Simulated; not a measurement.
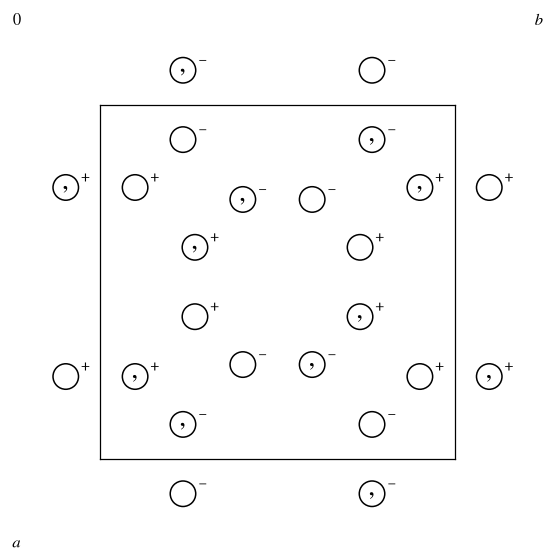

General positions of a space group, projected down c, computed from the operations of a computed or model structure of composition HfGeS.

A circle is a general position, a comma marks the mirror image, + and − with a fraction give the height (along the projection axis: ½+ is ½ plus the coordinate, − is its negative), and a split circle stands for two positions above each other.

Which space group is it?

P4/nmm (No. 129, origin choice 1); primitive tetragonal, point group 4/mmm, 16 general positions a cell.

Write the general positions (in any order).

x, y, z; −y+1/2, x+1/2, z; −x, −y, z; y+1/2, −x+1/2, z; x+1/2, −y+1/2, −z; −y, −x, −z; −x+1/2, y+1/2, −z; y, x, −z; −x+1/2, −y+1/2, −z; y, −x, −z; x+1/2, y+1/2, −z; −y, x, −z; −x, y, z; y+1/2, x+1/2, z; x, −y, z; −y+1/2, −x+1/2, z

Run time: a run of the PBE cell relaxation behind this (6 atoms in its input) needed 32 s on 4 threads of Intel Xeon Platinum 8559C (Emerald Rapids), with a peak memory of 0.79 GiB. The host was shared, and the program was a development build.
